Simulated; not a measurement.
# SnGe: geometry relaxation (part 1 of 2)

The run: geometry relaxation of SnGe (4 atoms in the cell). Method and program: DFT r2SCAN, scalar-relativistic, plane waves, PAW, no spin polarisation.

The structure derives from a Materials Project entry. It belongs to a series of runs on one base structure; here: 2 of 4 Sn sites taken by Ge, cell and atoms relaxed. Figures and captions count atoms from 1; the log counts them from 0 in places.

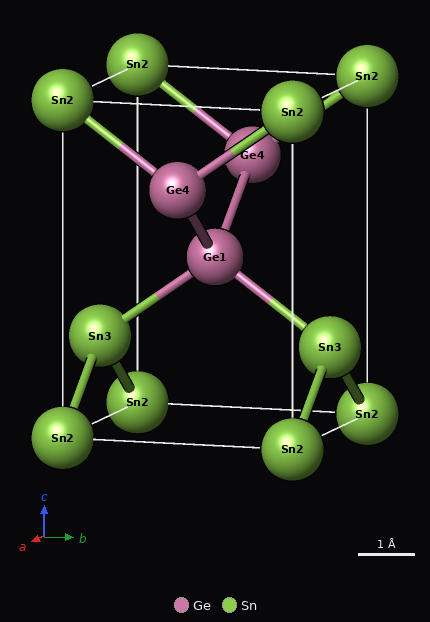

Figure 1. The starting structure (ball-and-stick view of the cell of the calculation, seen slightly off an axis; atoms are numbered from 1 in the order of the input). An atom can appear more than once, as a periodic image.

**Results in brief**

- outcome: converged
- space group (tolerance 0.01 Å): Pmma (51)
- electrons treated: 56
- free energy: −20682.8052 eV
- Fermi energy: 7.774 eV
- gap on the k-point mesh: none (metallic)
- pressure: 0.00 GPa
- final volume: 115.51 Å³
- largest force (length of the vector) at the end: 0.003 eV/Å
- final cell: a = 4.312 Å, b = 4.341 Å, c = 6.171 Å, α = 90.00°, β = 90.00°, γ = 90.00°
- hardware: 1 thread of AMD EPYC (Zen 3), 189 GiB of memory available, shared host
- wall time: 15 min
- peak memory: 1 GiB

**Input**
```yaml
crystal:
  lattice:
    - [3.0595194349, 3.0595194349, 0.0]
    - [-3.0595194349, 3.0595194349, 0.0]
    - [0.0, 0.0, 6.1190388697]
  atoms:
    - { symbol: Ge, position: [0.5, 0.5, 0.5] }
    - { symbol: Sn, position: [0.0, 0.0, 0.0] }
    - { symbol: Sn, position: [0.5, 0.0, 0.25] }
    - { symbol: Ge, position: [0.0, 0.5, 0.75] }
basis:
  ecutwfc: 500
kpoints:
  mp_grid: { grid: [10, 10, 8] }
hamiltonian:
  xc: r2scan
scf:
  occupations: { method: gaussian, width: 0.1 }
output:
  forces: true
  stress: true
  eigenvalues: true
relax:
  adjacent_minimum: "off"
  f_tol: 0.015
  max_steps: 60
  cell: { stress_tol: 0.15 }
```

Launched with:
```bash
dft run input.yaml --threads 1 --pin off --max-ram 2560MiB --backend cpu --events-out ev --progress --plain --runs-dir out
```

**Log**
```
Engine: dft, x86_64-unknown-linux-gnu
Pseudopotentials: kind: paw
Pseudopotential: Ge, paw, valence charge 14, recommended cutoff 500 eV (meta_gga), Ge.paw
Pseudopotential: Sn, paw, valence charge 14, recommended cutoff 500 eV (meta_gga), Sn.paw
Functional definition: r2SCAN
  parameter k0 = 0.174
  parameter k1 = 0.065
  parameter a1 = 4.9479
  exchange = r2scan_x(k0 = k0, k1 = k1, a1 = a1)
  correlation = r2scan_c
Crystal: 4 atoms, lattice volume = 114.556 Å³
Basis set: ecut = 500 eV, 2887 PW (Γ), exchange–correlation on 128×128×180 points (64 copies of the dense FFT grid, shifted against one another)
Bands: 34, of which v1, the nominal top of the filled ones, is band 28 counted from 1 (27 counted from 0)
Symmetry: 8 space group operations
Space group: Pmma (ITA 51), of the structure as read, at distance tolerance 4.9e-5 Å
k-points: 180 of 800
Non-local potential: Ge, projectors of the file, l = 0: 2, l = 1: 2, l = 2: 3, l = 3: 1
Non-local potential: Sn, projectors of the file, l = 0: 2, l = 1: 2, l = 2: 2, l = 3: 2
PAW form: soft (Blöchl's): semilocal exchange-correlation on the pseudo side does not see the compensation charge
PAW frozen core: Ge, regenerated for the run's functional (the file was generated under x = pbe(κ = 0.804, μ = 0.2195149727645171), c = pbe(β = 0.06672455060314922))
PAW frozen core: Sn, regenerated for the run's functional (the file was generated under x = pbe(κ = 0.804, μ = 0.2195149727645171), c = pbe(β = 0.06672455060314922))
PAW one-centre angular grid: Ge, 590 points (default); XC on 160 Gauss nodes
PAW one-centre angular grid: Sn, 590 points (default); XC on 249 of its mesh's 2787 points in the sphere
Initial density: superposition of atomic densities (neutral atoms: chi_scale 0, normalization atom), corrected by the library's trained network
Initial wavefunctions: pseudopotential atomic-orbital guess
Functional: x = r2scan, c = r2scan; τ floored in thin density (d = 2e-4 eV/Å³)
SCF iter   1: F=—  HF=-20682.527697 eV  |F-HF|=—  |Δ(HF+E_count)|=         —  Δρ=5.13e-3  dr2=1.24e-2  dr2_τ=1.03e-2  ethr=1.77e-3  ⟨swp⟩=6.5  Hψ=27201  notcnv=0
preconditioner: auto → Kerker (q_TF=auto, 2.422 Å⁻¹)  [metal: Δε(μ)=0.019 eV  Ē_g=21.835 eV  σ=0.100 eV  W_gap=0.11  n_scr=28 (ndim 8)  ℏωp=26.0 eV  f_vac=0.087  D(μ)=0.21/eV (n_scr^D=0)]
SCF iter   2: F=—  HF=-20682.543511 eV  |F-HF|=—  |Δ(HF+E_count)|=   1.58e-2  Δρ=2.12e-3  dr2=2.67e-3  dr2_τ=3.42e-5  ethr=2.21e-5  ⟨swp⟩=2.0  Hψ=13357  notcnv=0  defer=266
SCF iter   3: F=—  HF=-20682.543571 eV  |F-HF|=—  |Δ(HF+E_count)|=   6.01e-5  Δρ=1.12e-3  dr2=1.06e-3  dr2_τ=9.20e-6  ethr=4.77e-6  ⟨swp⟩=1.0  Hψ=5825  notcnv=0  defer=266
SCF iter   4: F=—  HF=-20682.543515 eV  |F-HF|=—  |Δ(HF+E_count)|=   5.61e-5  Δρ=1.71e-4  dr2=1.49e-4  dr2_τ=2.88e-7  ethr=1.89e-6  ⟨swp⟩=2.0  Hψ=6406  notcnv=0  defer=266
SCF iter   5: F=—  HF=-20682.543509 eV  |F-HF|=—  |Δ(HF+E_count)|=   5.86e-6  Δρ=8.52e-5  dr2=3.08e-5  dr2_τ=1.61e-7  ethr=2.67e-7  ⟨swp⟩=2.0  Hψ=6662  notcnv=0  defer=266
SCF iter   6: F=—  HF=-20682.543509 eV  |F-HF|=—  |Δ(HF+E_count)|=   2.03e-7  Δρ=3.28e-5  dr2=2.79e-6  dr2_τ=1.64e-8  ethr=5.51e-8  ⟨swp⟩=3.0  Hψ=9156  notcnv=0  defer=266
SCF iter   7: F=—  HF=-20682.543510 eV  |F-HF|=—  |Δ(HF+E_count)|=   2.12e-7  Δρ=1.07e-5  dr2=2.97e-7  dr2_τ=1.38e-9  ethr=4.99e-9  ⟨swp⟩=3.0  Hψ=9966  notcnv=0  defer=266
SCF iter   8: F=-20682.543510 eV  HF=-20682.543510 eV  |F-HF|=2.83e-9  |Δ(HF+E_count)|=   5.72e-8  Δρ=3.32e-6  dr2=2.70e-8  dr2_τ=1.51e-10  ethr=1.79e-10  ⟨swp⟩=9.9  Hψ=25327  notcnv=0
SCF 1 converged in 8 iterations: F = -20682.543510 eV  dr2 = 2.70e-8
  greatest PAW one-centre occupation: 0.998 electrons in one spin orbital (limit 2), on the Ge atom at site 3 (counted from 0), in its partial waves of l = 2
relax step   1: F+E_penalty+E_count = -20682.54350968 eV  Δ(F+E_penalty+E_count) = +0.000e0 eV  max|allowed force component| = 1.497e0 eV/Å  Δτ_max = 0.0000 Å  P = +1.556 GPa  Ω = 114.556 Å³  (8 SCF iters, dr2 threshold 1.00e-7 eV, accepted)
Crystal: 4 atoms, lattice volume = 117.415 Å³
Basis set: ecut = 500 eV, 2983 PW (Γ), exchange–correlation on 128×128×180 points (64 copies of the dense FFT grid, shifted against one another)
Initial density: handed on by an earlier stage of this run
Initial wavefunctions: those handed on with the density
iter 1 solved again at ethr=1.70e-4 eV; its pass at ethr=3.10e-3 eV (dr2=9.54e-2 eV) is discarded
SCF iter   1: F=—  HF=-20681.636529 eV  |F-HF|=—  |Δ(HF+E_count)|=         —  Δρ=1.26e-2  dr2=9.62e-2  dr2_τ=9.93e-1  ethr=1.70e-4  ⟨swp⟩=1.2  Hψ=35969  notcnv=0
preconditioner: auto → Kerker (q_TF=auto, 2.412 Å⁻¹)  [metal: Δε(μ)=0.015 eV  Ē_g=21.679 eV  σ=0.100 eV  W_gap=0.08  n_scr=28 (ndim 8)  ℏωp=25.6 eV  f_vac=0.093  D(μ)=0.57/eV (n_scr^D=0)]
SCF iter   2: F=—  HF=-20682.648660 eV  |F-HF|=—  |Δ(HF+E_count)|=    1.01e0  Δρ=7.70e-3  dr2=3.63e-2  dr2_τ=6.86e-4  ethr=1.70e-4  ⟨swp⟩=3.2  Hψ=13116  notcnv=0  defer=1
SCF iter   3: F=—  HF=-20682.654516 eV  |F-HF|=—  |Δ(HF+E_count)|=   5.86e-3  Δρ=3.92e-3  dr2=1.36e-2  dr2_τ=9.66e-5  ethr=6.48e-5  ⟨swp⟩=1.0  Hψ=6639  notcnv=0  defer=1
SCF iter   4: F=—  HF=-20682.657880 eV  |F-HF|=—  |Δ(HF+E_count)|=   3.36e-3  Δρ=6.96e-4  dr2=1.32e-3  dr2_τ=5.75e-6  ethr=2.44e-5  ⟨swp⟩=2.0  Hψ=7167  notcnv=0  defer=1
SCF iter   5: F=—  HF=-20682.658067 eV  |F-HF|=—  |Δ(HF+E_count)|=   1.87e-4  Δρ=1.93e-4  dr2=1.89e-4  dr2_τ=3.16e-7  ethr=2.35e-6  ⟨swp⟩=2.4  Hψ=9404  notcnv=0  defer=1
SCF iter   6: F=—  HF=-20682.658064 eV  |F-HF|=—  |Δ(HF+E_count)|=   3.30e-6  Δρ=1.07e-4  dr2=4.56e-5  dr2_τ=3.60e-7  ethr=3.37e-7  ⟨swp⟩=2.0  Hψ=11061  notcnv=0  defer=1
SCF iter   7: F=—  HF=-20682.658052 eV  |F-HF|=—  |Δ(HF+E_count)|=   1.17e-5  Δρ=5.82e-5  dr2=1.19e-5  dr2_τ=1.16e-7  ethr=8.14e-8  ⟨swp⟩=2.0  Hψ=11048  notcnv=0  defer=1
SCF iter   8: F=—  HF=-20682.658050 eV  |F-HF|=—  |Δ(HF+E_count)|=   2.31e-6  Δρ=3.12e-5  dr2=2.81e-6  dr2_τ=8.75e-9  ethr=2.12e-8  ⟨swp⟩=2.0  Hψ=11054  notcnv=0  defer=1
SCF iter   9: F=-20682.658050 eV  HF=-20682.658050 eV  |F-HF|=2.09e-8  |Δ(HF+E_count)|=   5.33e-8  Δρ=9.51e-6  dr2=1.84e-7  dr2_τ=1.36e-9  ethr=7.14e-10  ⟨swp⟩=5.9  Hψ=24896  notcnv=0
SCF 2 converged in 9 iterations: F = -20682.658050 eV  dr2 = 1.84e-7
relax step   2: F+E_penalty+E_count = -20682.65804986 eV  Δ(F+E_penalty+E_count) = -1.145e-1 eV  max|allowed force component| = 1.029e0 eV/Å  Δτ_max = 0.1939 Å  P = -0.736 GPa  Ω = 117.415 Å³  energy of the carried Pulay correction = -4.082e-4 eV  (9 SCF iters, dr2 threshold 4.00e-7 eV, accepted)
Crystal: 4 atoms, lattice volume = 114.502 Å³
Basis set: ecut = 500 eV, 2895 PW (Γ), exchange–correlation on 128×128×180 points (64 copies of the dense FFT grid, shifted against one another)
iter 1 solved again at ethr=2.41e-5 eV; its pass at ethr=3.10e-3 eV (dr2=1.35e-2 eV) is discarded
SCF iter   1: F=—  HF=-20682.616043 eV  |F-HF|=—  |Δ(HF+E_count)|=         —  Δρ=4.74e-3  dr2=1.41e-2  dr2_τ=1.24e-1  ethr=2.41e-5  ⟨swp⟩=2.0  Hψ=32651  notcnv=0
preconditioner: auto → Kerker (q_TF=auto, 2.422 Å⁻¹)  [metal: Δε(μ)=0.070 eV  Ē_g=21.722 eV  σ=0.100 eV  W_gap=0.35  n_scr=28 (ndim 8)  ℏωp=26.0 eV  f_vac=0.071  D(μ)=0.29/eV (n_scr^D=0)]
SCF iter   2: F=—  HF=-20682.787275 eV  |F-HF|=—  |Δ(HF+E_count)|=   1.71e-1  Δρ=3.11e-3  dr2=5.88e-3  dr2_τ=8.62e-5  ethr=2.41e-5  ⟨swp⟩=3.5  Hψ=13910  notcnv=0
SCF iter   3: F=—  HF=-20682.788514 eV  |F-HF|=—  |Δ(HF+E_count)|=   1.24e-3  Δρ=1.40e-3  dr2=1.83e-3  dr2_τ=1.21e-5  ethr=1.05e-5  ⟨swp⟩=1.0  Hψ=6121  notcnv=0
SCF iter   4: F=—  HF=-20682.788918 eV  |F-HF|=—  |Δ(HF+E_count)|=   4.04e-4  Δρ=2.82e-4  dr2=1.64e-4  dr2_τ=9.07e-7  ethr=3.26e-6  ⟨swp⟩=2.1  Hψ=7395  notcnv=0
SCF iter   5: F=—  HF=-20682.788938 eV  |F-HF|=—  |Δ(HF+E_count)|=   2.01e-5  Δρ=1.46e-4  dr2=5.11e-5  dr2_τ=3.77e-7  ethr=2.93e-7  ⟨swp⟩=2.0  Hψ=11158  notcnv=0
SCF iter   6: F=—  HF=-20682.788926 eV  |F-HF|=—  |Δ(HF+E_count)|=   1.20e-5  Δρ=5.93e-5  dr2=1.08e-5  dr2_τ=3.88e-8  ethr=9.12e-8  ⟨swp⟩=2.0  Hψ=11137  notcnv=0
SCF iter   7: F=—  HF=-20682.788927 eV  |F-HF|=—  |Δ(HF+E_count)|=   1.21e-7  Δρ=1.86e-5  dr2=1.42e-6  dr2_τ=1.13e-8  ethr=1.93e-8  ⟨swp⟩=2.3  Hψ=8404  notcnv=0
SCF iter   8: F=—  HF=-20682.788927 eV  |F-HF|=—  |Δ(HF+E_count)|=   2.28e-8  Δρ=1.06e-5  dr2=4.23e-7  dr2_τ=2.01e-9  ethr=7.14e-10  ⟨swp⟩=6.5  Hψ=23529  notcnv=0
SCF iter   9: F=-20682.788927 eV  HF=-20682.788927 eV  |F-HF|=2.32e-8  |Δ(HF+E_count)|=   1.10e-8  Δρ=5.07e-6  dr2=7.32e-8  dr2_τ=3.98e-10  ethr=7.14e-10  ⟨swp⟩=4.9  Hψ=19008  notcnv=0
SCF 3 converged in 9 iterations: F = -20682.788927 eV  dr2 = 7.32e-8
relax step   3: F+E_penalty+E_count = -20682.78892659 eV  Δ(F+E_penalty+E_count) = -1.309e-1 eV  max|allowed force component| = 2.332e-1 eV/Å  Δτ_max = 0.0662 Å  P = +0.415 GPa  Ω = 114.502 Å³  energy of the carried Pulay correction = +7.826e-6 eV  (9 SCF iters, dr2 threshold 4.00e-7 eV, accepted)
Crystal: 4 atoms, lattice volume = 115.821 Å³
Basis set: ecut = 500 eV, 2935 PW (Γ), exchange–correlation on 128×128×180 points (64 copies of the dense FFT grid, shifted against one another)
iter 1 solved again at ethr=3.36e-6 eV; its pass at ethr=3.10e-3 eV (dr2=1.88e-3 eV) is discarded
SCF iter   1: F=—  HF=-20682.768280 eV  |F-HF|=—  |Δ(HF+E_count)|=         —  Δρ=1.63e-3  dr2=1.93e-3  dr2_τ=2.28e-2  ethr=3.36e-6  ⟨swp⟩=1.7  Hψ=33822  notcnv=0
preconditioner: auto → Kerker (q_TF=auto, 2.417 Å⁻¹)  [metal: Δε(μ)=0.023 eV  Ē_g=21.670 eV  σ=0.100 eV  W_gap=0.13  n_scr=28 (ndim 8)  ℏωp=25.8 eV  f_vac=0.086  D(μ)=0.22/eV (n_scr^D=0)]
SCF iter   2: F=—  HF=-20682.804151 eV  |F-HF|=—  |Δ(HF+E_count)|=   3.59e-2  Δρ=1.17e-3  dr2=1.14e-3  dr2_τ=1.63e-5  ethr=3.36e-6  ⟨swp⟩=3.0  Hψ=11024  notcnv=0
SCF iter   3: F=—  HF=-20682.804405 eV  |F-HF|=—  |Δ(HF+E_count)|=   2.54e-4  Δρ=6.21e-4  dr2=4.31e-4  dr2_τ=2.49e-6  ethr=2.03e-6  ⟨swp⟩=1.0  Hψ=6120  notcnv=0
SCF iter   4: F=—  HF=-20682.804492 eV  |F-HF|=—  |Δ(HF+E_count)|=   8.64e-5  Δρ=1.04e-4  dr2=2.36e-5  dr2_τ=1.63e-7  ethr=7.70e-7  ⟨swp⟩=2.0  Hψ=7517  notcnv=0
SCF iter   5: F=—  HF=-20682.804498 eV  |F-HF|=—  |Δ(HF+E_count)|=   6.08e-6  Δρ=4.38e-5  dr2=3.42e-6  dr2_τ=2.55e-8  ethr=4.21e-8  ⟨swp⟩=2.0  Hψ=11163  notcnv=0
SCF iter   6: F=—  HF=-20682.804497 eV  |F-HF|=—  |Δ(HF+E_count)|=   5.88e-7  Δρ=2.21e-5  dr2=1.24e-6  dr2_τ=5.26e-9  ethr=6.10e-9  ⟨swp⟩=2.0  Hψ=10963  notcnv=0
SCF iter   7: F=-20682.804497 eV  HF=-20682.804497 eV  |F-HF|=3.85e-8  |Δ(HF+E_count)|=   1.02e-7  Δρ=7.44e-6  dr2=1.94e-7  dr2_τ=1.45e-9  ethr=7.14e-10  ⟨swp⟩=3.3  Hψ=24866  notcnv=0
SCF 4 converged in 7 iterations: F = -20682.804497 eV  dr2 = 1.94e-7
relax step   4: F+E_penalty+E_count = -20682.80449723 eV  Δ(F+E_penalty+E_count) = -1.557e-2 eV  max|allowed force component| = 6.194e-2 eV/Å  Δτ_max = 0.0289 Å  P = -0.142 GPa  Ω = 115.821 Å³  energy of the carried Pulay correction = -1.818e-4 eV  (7 SCF iters, dr2 threshold 4.00e-7 eV, accepted)
Crystal: 4 atoms, lattice volume = 115.508 Å³
Basis set: ecut = 500 eV, 2927 PW (Γ), exchange–correlation on 128×128×180 points (64 copies of the dense FFT grid, shifted against one another)
iter 1 solved again at ethr=1.18e-7 eV; its pass at ethr=3.10e-3 eV (dr2=6.63e-5 eV) is discarded
SCF iter   1: F=—  HF=-20682.804122 eV  |F-HF|=—  |Δ(HF+E_count)|=         —  Δρ=3.16e-4  dr2=5.60e-5  dr2_τ=5.98e-4  ethr=1.18e-7  ⟨swp⟩=3.0  Hψ=30700  notcnv=0
preconditioner: auto → Kerker (q_TF=auto, 2.418 Å⁻¹)  [metal: Δε(μ)=0.024 eV  Ē_g=21.683 eV  σ=0.100 eV  W_gap=0.13  n_scr=28 (ndim 8)  ℏωp=25.9 eV  f_vac=0.082  D(μ)=0.25/eV (n_scr^D=0)]
SCF iter   2: F=—  HF=-20682.805071 eV  |F-HF|=—  |Δ(HF+E_count)|=   9.48e-4  Δρ=2.18e-4  dr2=3.77e-5  dr2_τ=3.60e-7  ethr=9.99e-8  ⟨swp⟩=3.5  Hψ=13627  notcnv=0
SCF iter   3: F=—  HF=-20682.805074 eV  |F-HF|=—  |Δ(HF+E_count)|=   3.39e-6  Δρ=1.01e-4  dr2=1.37e-5  dr2_τ=5.31e-8  ethr=6.73e-8  ⟨swp⟩=1.0  Hψ=6120  notcnv=0
SCF iter   4: F=—  HF=-20682.805075 eV  |F-HF|=—  |Δ(HF+E_count)|=   5.33e-7  Δρ=2.27e-5  dr2=1.19e-6  dr2_τ=7.90e-9  ethr=2.44e-8  ⟨swp⟩=2.0  Hψ=7265  notcnv=0
SCF iter   5: F=-20682.805075 eV  HF=-20682.805075 eV  |F-HF|=8.45e-9  |Δ(HF+E_count)|=   2.44e-7  Δρ=6.13e-6  dr2=6.55e-8  dr2_τ=7.80e-10  ethr=4.28e-10  ⟨swp⟩=4.2  Hψ=27806  notcnv=0
SCF 5 converged in 5 iterations: F = -20682.805075 eV  dr2 = 6.55e-8
```
